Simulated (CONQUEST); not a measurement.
# SiC (Moissanite 3C) (P1) in CONQUEST: convergence with smearing width

Aim: find how far smearing width must go before the results for SiC (Moissanite 3C) settle, at PBE. This setting moves, with any that are tied to it; all else stays.

All numbers are computed with CONQUEST 1.3; they aren't measurements. Logs are shortened: lines on timing, memory, paths and dates and some standing lists are left out, and cuts for length are marked.

## 1. The cell of the first run

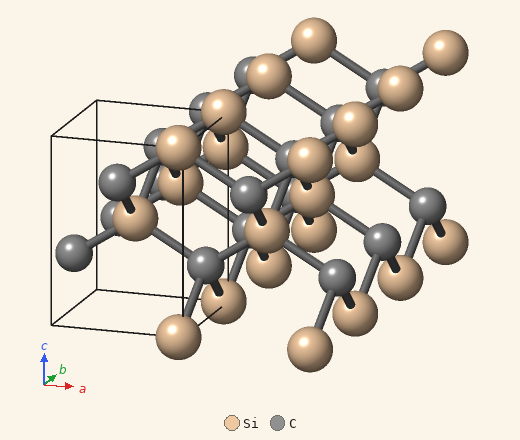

The structure, seen slightly off an axis (silicon light orange, carbon grey).

The cell isn't the ideal one: atoms moved at random.

## 2. With smearing width 0.4 eV

File Conquest_input:

```
IO.Title SiC
IO.Coordinates coords.dat
IO.FractionalAtomicCoords T
IO.Iprint 2
IO.Iprint_init 1
General.NumberOfSpecies 2
General.PseudopotentialType hamann
AtomMove.TypeOfRun static
AtomMove.FullStress T
Grid.GridCutoff 120
DM.SolutionMethod diagon
Diag.MPMesh T
Diag.GammaCentred T
Diag.MPMeshX 9
Diag.MPMeshY 9
Diag.MPMeshZ 6
Diag.kT 0.01469973
minE.SCTolerance 1e-6
Diag.SmearingType 1
Diag.MPOrder 1
SC.MaxIters 100
IO.AtomChargeOutput T
%block ChemicalSpeciesLabel
1 28.090 Si
2 12.010 C
%endblock
```

File coords.dat:

```
    5.8233258888     0.0000000000     0.0000000000
    0.0000000000     5.8233258888     0.0000000000
    0.0000000000     0.0000000000     8.2354264511
4
  0.4616550000   0.5126260000   0.4975360000 1 T T T
  0.9616550000   0.0126260000   0.9975360000 1 T T T
  0.0016905000   0.4974805000   0.2872075000 2 T T T
  0.5016905000   0.9974805000   0.7872075000 2 T T T
```

Potentials or basis: PseudoDojo NC PBE, SZP, grid cutoff 120 Ha.

On the command line:

```sh
> OMP_NUM_THREADS=1 Conquest
```

Log:

```text
Simulation cell dimensions:     5.8233 a0 x     5.8233 a0 x     8.2354 a0

      Atomic coordinates (a0)
         Atom         X         Y         Z  Species
            1    2.6884    2.9852    4.0974        1
            2    5.6000    0.0735    8.2151        1
            3    0.0098    2.8970    2.3653        2
            4    2.9215    5.8087    6.4830        2

         Monkhorst-Pack mesh:   9 x   9 x   6 gamma-centred
        This calculation includes non-local pseudopotentials,
         with a maximum core radius of      7.12043063

    Job title: SiC
    Job to be run: static calculation

    Ground state search:
      Support functions represented with PAO basis
      1:1 PAO to SF mapping
      Non-spin-polarised electrons
      Solving for the K matrix using diagonalisation
      Using order  1 Methfessel-Paxton smearing

    Integration grid size:     32 x   32 x   48

    Integration grid spacing:  0.182 a0 x 0.182 a0 x 0.172 a0

    Number of species:  2
    --------------------------------------------------------
    |   #  mass (au)  Charge (e)  SF Rad (a0)  NSF  Label  |
    --------------------------------------------------------
    |   1     28.090       4.000        7.461    9  Si     |
    |   2     12.010       4.000        6.551    9  C      |
    --------------------------------------------------------
          SCF tolerance:                 0.00000100
          SCF iterations:               100

    The functional used will be GGA PBE96

           radial cut-off to be used is taken to be max PAO cut-off radius for this species:    7.120431

           greatest ang. mom. for making density from PAOs:  2

           radial cut-off to be used is taken to be max PAO cut-off radius for this species:    6.247137

           greatest ang. mom. for making density from PAOs:  2
    Minimum blocs/proc is      768. Maximum blocs/proc is      768
    set_atom_dens: In set_atomic_density, electrons :      16.000000000000
 matrix_size & matrix_size_padH =           36          36

    Screened ion int: energy:     -12.606153780386 Ha

    new_SC_potl: Starting.  Tolerance:  0.10000E-05

    PulayMixSC: Starting Pulay mixing, A_up =  0.500 A_dn =  0.500
    PulayMixSC: Spin non-polarised calculation.
          Proc:     0 findFermi_fixspin: Warning! Diag.NElecLess >= total number of electrons for spin channel  1 setting it equal to number of electrons, but this is slow and you may want to change it to something smaller.
          Harris-Foulkes Energy            :       -20.529242029272304 Ha
          GroundState Energy (kT --> 0)    :       -20.529130687594709 Ha
          Free Energy (E-TS)               :       -20.529075016755915 Ha
          DFT Total Energy                 :       -20.268262742715073 Ha
          Total number of electrons        :        16.000000000000085
    PulayMixSC: Pulay iteration     1 residual:              0.15045E-01
          Proc:     0 findFermi_fixspin: Warning! Diag.NElecLess >= total number of electrons for spin channel  1 setting it equal to number of electrons, but this is slow and you may want to change it to something smaller.
          Harris-Foulkes Energy            :       -20.416889935248832 Ha
          GroundState Energy (kT --> 0)    :       -20.416818781243688 Ha
          Free Energy (E-TS)               :       -20.416783204241113 Ha
          DFT Total Energy                 :       -20.410877997073399 Ha
          Total number of electrons        :        16.000000558216236
    PulayMixSC: Pulay iteration     2 residual:              0.42308E-02
          Proc:     0 findFermi_fixspin: Warning! Diag.NElecLess >= total number of electrons for spin channel  1 setting it equal to number of electrons, but this is slow and you may want to change it to something smaller.
          Harris-Foulkes Energy            :       -20.414257636664647 Ha
          GroundState Energy (kT --> 0)    :       -20.414184601663479 Ha
          Free Energy (E-TS)               :       -20.414148084162896 Ha
          DFT Total Energy                 :       -20.414253244094382 Ha
          Total number of electrons        :        16.000000572201508
    PulayMixSC: Pulay iteration     3 residual:              0.17520E-02
          Proc:     0 findFermi_fixspin: Warning! Diag.NElecLess >= total number of electrons for spin channel  1 setting it equal to number of electrons, but this is slow and you may want to change it to something smaller.
          Harris-Foulkes Energy            :       -20.414264004475903 Ha
          GroundState Energy (kT --> 0)    :       -20.414190580114845 Ha
          Free Energy (E-TS)               :       -20.414153867934314 Ha
          DFT Total Energy                 :       -20.414261485876040 Ha
          Total number of electrons        :        16.000001343806094
    PulayMixSC: Pulay iteration     4 residual:              0.58141E-04
          Proc:     0 findFermi_fixspin: Warning! Diag.NElecLess >= total number of electrons for spin channel  1 setting it equal to number of electrons, but this is slow and you may want to change it to something smaller.
          Harris-Foulkes Energy            :       -20.414262644935548 Ha
          GroundState Energy (kT --> 0)    :       -20.414189120645887 Ha
          Free Energy (E-TS)               :       -20.414152358501060 Ha
          DFT Total Energy                 :       -20.414262592693099 Ha
          Total number of electrons        :        16.000001100980018
    PulayMixSC: Pulay iteration     5 residual:              0.15353E-04
          Proc:     0 findFermi_fixspin: Warning! Diag.NElecLess >= total number of electrons for spin channel  1 setting it equal to number of electrons, but this is slow and you may want to change it to something smaller.
          Harris-Foulkes Energy            :       -20.414263188798138 Ha
          GroundState Energy (kT --> 0)    :       -20.414189693301847 Ha
          Free Energy (E-TS)               :       -20.414152945553703 Ha
          DFT Total Energy                 :       -20.414263186806764 Ha
          Total number of electrons        :        16.000001073660076
    PulayMixSC: Pulay iteration     6 residual:              0.30024E-05
          Proc:     0 findFermi_fixspin: Warning! Diag.NElecLess >= total number of electrons for spin channel  1 setting it equal to number of electrons, but this is slow and you may want to change it to something smaller.
          Harris-Foulkes Energy            :       -20.414263047474716 Ha
          GroundState Energy (kT --> 0)    :       -20.414189552614978 Ha
          Free Energy (E-TS)               :       -20.414152805185108 Ha
          DFT Total Energy                 :       -20.414263047449573 Ha
          Total number of electrons        :        16.000003160641803
    PulayMixSC: Pulay iteration     7 residual:              0.15430E-06
    PulayMixSC: Reached SCF tolerance of  0.15430E-06 after      7 iterations
      | Number of electrons      =        16.000003
      |* band energy as 2Tr[K.H] =        -7.736281238986666 Ha
      |  screened ion-ion energy =       -12.606153780386000 Ha
      |  Ha correction           =        -0.668749654575367 Ha
      |  XC correction           =         0.596922441633333 Ha
      | GS Energy with kT -> 0   =       -20.414189552614978 Ha
      | Free Energy as E-TS      =       -20.414152805185108 Ha
      |* Harris-Foulkes energy   =       -20.414263047474716 Ha
      |* DFT total energy        =       -20.414263047449573 Ha
      |  estimated accuracy      =        -0.000000000025143 Ha

    force: Forces on atoms (Ha/a0)
    force:  Atom   X              Y              Z
    force:     1   0.0922884402  -0.0075394948   0.0852492298
    force:     2   0.0922884402  -0.0075394948   0.0852492298
    force:     3  -0.0923628332   0.0075910903  -0.0852991974
    force:     4  -0.0923628332   0.0075910903  -0.0852991974

    force: Maximum force :        0.09236283(Ha/a0) on atom         3 in x direction
    force: Force Residual:        0.12590850 Ha/a0
    force: Total stress:        -42.02340115    -1.64101719   -20.52984609 GPa
                            -1.64101710    -0.30456133    -2.26272567
                           -20.52984651    -2.26272588   -15.92124219
    force: Average pressure:     19.41640156 GPa

    force: Finished force
    get_E_and_F: Change in energy during last step of electronic optimisation:  0.14132E-06

    BIBLIOGRAPHY: Please consider citing the following references in the conquest.bib file

    CONQUEST:         Bowler2002pt, Miyazaki2004, Nakata2020
    Basis:            Bowler2019
    DM:               Bowler:2006xr
    Pseudopotentials: Hamann2013, Bowler2019
    XC functional:    Perdew1996
```

It took 30 s on 1 thread of AMD EPYC 9R45 (Zen 5), shared host; peak memory 0.39 GiB.

Results:

```
Free energy            : -555.4974 eV
Pressure               : 19.4 GPa
Largest force          : 6.477 eV/Å
Band gap on the k mesh : 0.58 eV
Mulliken charges       : Si +0.71; C -0.71 e
```

## 3. With smearing width 0.3 eV

Edit Conquest_input of step 2 so:

```diff
@@ -16,3 +16,3 @@
 Diag.MPMeshZ 6
-Diag.kT 0.01469973
+Diag.kT 0.01102480
 minE.SCTolerance 1e-6
```

coords.dat is that of step 2.

Potentials or basis: PseudoDojo NC PBE, SZP, grid cutoff 120 Ha.

On the command line:

```sh
> OMP_NUM_THREADS=1 Conquest
```

Wall time 30 s (1 thread of AMD EPYC 9R45 (Zen 5), shared host); peak memory 0.39 GiB.

The run converged. Its results:

```yaml
Free_energy: -555.4979 eV
Pressure: 19.4 GPa
Largest_force: 6.476 eV/Å
Band_gap_on_the_k_mesh: 0.58 eV
Mulliken_charges: Si +0.71; C -0.71 e
```

## 4. With smearing width 0.2 eV

Edit Conquest_input of step 3 so:

```diff
@@ -16,3 +16,3 @@
 Diag.MPMeshZ 6
-Diag.kT 0.01102480
+Diag.kT 0.00734986
 minE.SCTolerance 1e-6
```

coords.dat is that of step 3.

On the command line:

```sh
> OMP_NUM_THREADS=1 Conquest
```

It took 29 s on 1 thread of AMD EPYC 9R45 (Zen 5), shared host; peak memory 0.39 GiB.

The run converged. Its results:

- Free energy: -555.4981 eV
- Pressure: 19.4 GPa
- Largest force: 6.475 eV/Å
- Band gap on the k mesh: 0.58 eV
- Mulliken charges: Si +0.71; C -0.71 e

## 5. With smearing width 0.1 eV

Edit Conquest_input of step 4 so:

```diff
@@ -16,3 +16,3 @@
 Diag.MPMeshZ 6
-Diag.kT 0.00734986
+Diag.kT 0.00367493
 minE.SCTolerance 1e-6
```

coords.dat is that of step 4.

On the command line:

```sh
> OMP_NUM_THREADS=1 Conquest
```

Run time: 30 s. Hardware: 1 thread of AMD EPYC 9R45 (Zen 5), shared host; peak memory 0.39 GiB.

It converged, with:

```
Free energy            : -555.4982 eV
Pressure               : 19.4 GPa
Largest force          : 6.475 eV/Å
Band gap on the k mesh : 0.58 eV
Mulliken charges       : Si +0.71; C -0.71 e
```

## 6. With smearing width 0.05 eV

Edit Conquest_input of step 5 so:

```diff
@@ -16,3 +16,3 @@
 Diag.MPMeshZ 6
-Diag.kT 0.00367493
+Diag.kT 0.00183747
 minE.SCTolerance 1e-6
```

coords.dat is that of step 5.

Potentials or basis: PseudoDojo NC PBE, SZP, grid cutoff 120 Ha.

On the command line:

```sh
> OMP_NUM_THREADS=1 Conquest
```

Wall time 30 s (1 thread of AMD EPYC 9R45 (Zen 5), shared host); peak memory 0.39 GiB.

Results (log left out):

```
Free energy            : -555.4982 eV
Pressure               : 19.4 GPa
Largest force          : 6.475 eV/Å
Band gap on the k mesh : 0.58 eV
Mulliken charges       : Si +0.71; C -0.71 e
```

## 7. With smearing width 0.025 eV

Edit Conquest_input of step 6 so:

```diff
@@ -16,3 +16,3 @@
 Diag.MPMeshZ 6
-Diag.kT 0.00183747
+Diag.kT 0.00091873
 minE.SCTolerance 1e-6
```

coords.dat is that of step 6.

On the command line:

```sh
> OMP_NUM_THREADS=1 Conquest
```

It took 30 s on 1 thread of AMD EPYC 9R45 (Zen 5), shared host; peak memory 0.39 GiB.

It converged, with:

```
Free energy            : -555.4982 eV
Pressure               : 19.4 GPa
Largest force          : 6.475 eV/Å
Band gap on the k mesh : 0.58 eV
Mulliken charges       : Si +0.71; C -0.71 e
```

## 8. With smearing width 0.01 eV

Edit Conquest_input of step 7 so:

```diff
@@ -16,3 +16,3 @@
 Diag.MPMeshZ 6
-Diag.kT 0.00091873
+Diag.kT 0.00036749
 minE.SCTolerance 1e-6
```

coords.dat is that of step 7.

On the command line:

```sh
> OMP_NUM_THREADS=1 Conquest
```

Run time: 32 s. Hardware: 1 thread of AMD EPYC 9R45 (Zen 5), shared host; peak memory 0.39 GiB.

It converged, with:

```
Free energy            : -555.4982 eV
Pressure               : 19.4 GPa
Largest force          : 6.475 eV/Å
Band gap on the k mesh : 0.58 eV
Mulliken charges       : Si +0.71; C -0.71 e
```

## 9. With smearing width 0.005 eV

Edit Conquest_input of step 8 so:

```diff
@@ -16,3 +16,3 @@
 Diag.MPMeshZ 6
-Diag.kT 0.00036749
+Diag.kT 0.00018375
 minE.SCTolerance 1e-6
```

coords.dat is that of step 8.

Potentials or basis: PseudoDojo NC PBE, SZP, grid cutoff 120 Ha.

On the command line:

```sh
> OMP_NUM_THREADS=1 Conquest
```

Wall time 35 s (1 thread of AMD EPYC 9R45 (Zen 5), shared host); peak memory 0.39 GiB.

Results (log left out):

```
Free energy            : -555.4982 eV
Pressure               : 19.4 GPa
Largest force          : 6.475 eV/Å
Band gap on the k mesh : 0.58 eV
Mulliken charges       : Si +0.71; C -0.71 e
```

## 10. Summary

```
smearing width  energy less the tightest run (meV/atom)  SCF cycles  CPU time (s)  peak memory (GiB)
        0.4 eV                                     0.21           7            30               0.39
        0.3 eV                                     0.08           7            30               0.39
        0.2 eV                                     0.02           7            29               0.39
        0.1 eV                                     0.01           7            30               0.39
       0.05 eV                                     0.00           7            30               0.39
      0.025 eV                                     0.01           7            30               0.39
       0.01 eV                                     0.00           7            32               0.39
      0.005 eV                                     0.00           7            35               0.39
```

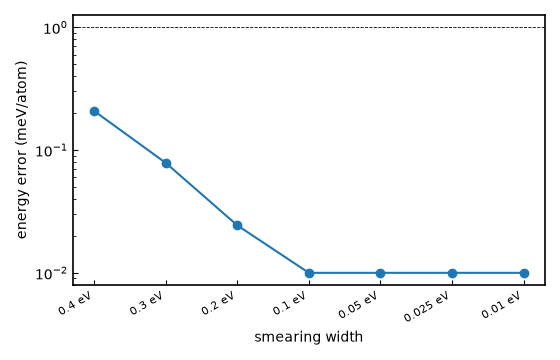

Size of the energy error against the tightest run, which is left out; errors under 0.01 meV/atom are drawn at 0.01, and the dashed line marks 1 meV/atom.

Against the tightest run, the energy stays within 1 meV/atom from 0.4 eV on. The tightest run that finished is the yardstick and may itself not be fully converged.

Caveats: the atomic basis is small; an odd mesh through Γ misses points on the zone boundary, where band edges often lie; the basis of atomic orbitals isn't converged, which shifts pressures, moduli and gaps.
